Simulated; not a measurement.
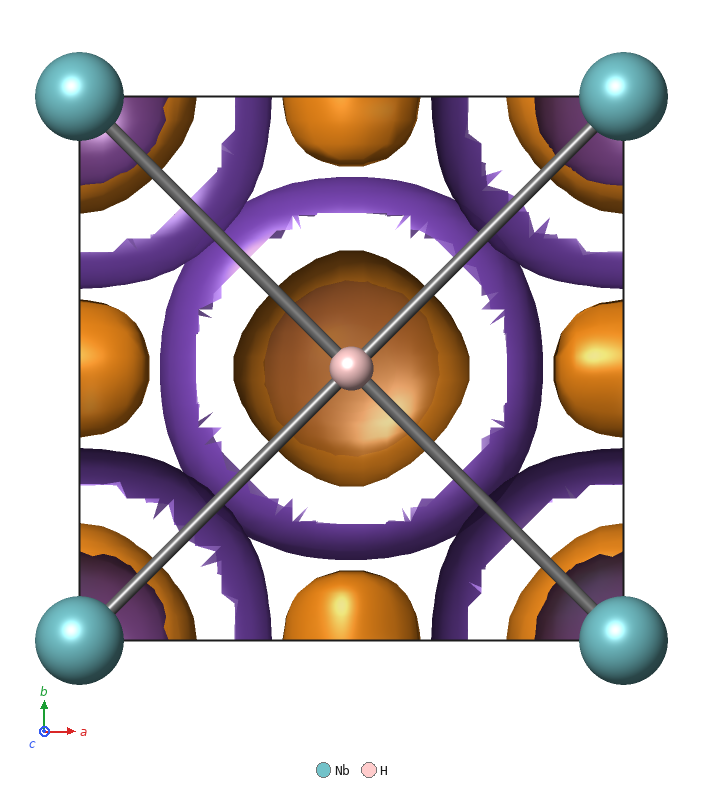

NbH. Bonding charge density, ρ(crystal) − Σ ρ(neutral atoms): orange surfaces at +0.06 and purple ones at −0.06 e/Å³, in the conventional cell seen along the c axis (the regions close to the nuclei are left out). Cores are masked to 1.0 Å (Nb) and 0.4 Å (H).

Space group I4/mmm; the calculation finds a residual pressure of about −3 GPa at this fixed cell. The cell comes from a database of computed structures, not from a measurement.

These are results of an electronic-structure code, DFT r2SCAN, scalar-relativistic, plane waves, PAW, not measurements.

The plotted fields are those of the smooth pseudo-waves, so they aren't physical inside the PAW spheres.

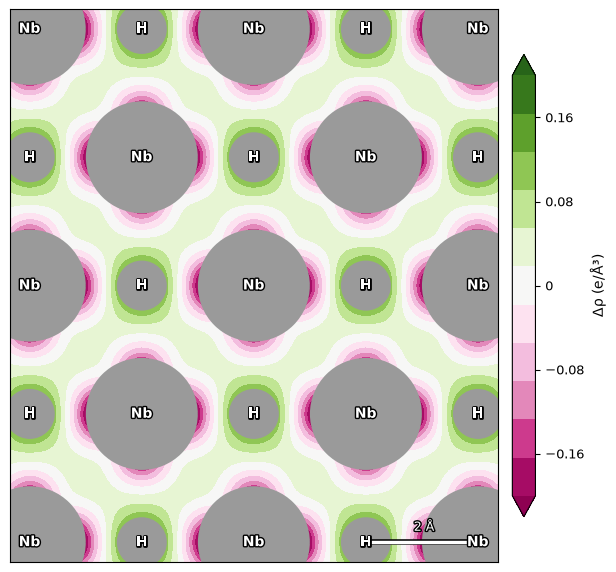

The same field as a map on the (11̄0) plane of the conventional cell, with grey discs over the atomic cores.

**What does the deformation density say about the bonding?**

H–Nb (1.98 Å): Δρ is −0.2 e/Å³ at the midpoint (inside or at the edge of a masked core, so read it with care).
- Nb–Nb (3.02 Å): Δρ is +0.04 e/Å³ at the midpoint.
- Over the whole cell, outside the masked cores, the largest gain lies at the edge of the masked core of H, and the largest loss lies in the shortest H–Nb contact, between the masked cores.
- In all about 0.26 e an atom is rearranged against the free atoms.
- Bader charges: Nb +0.65 and H −0.65 e.

The run took 32 s on 1 thread of Arm Neoverse N1, on a shared host, peak memory 0.4 GiB.
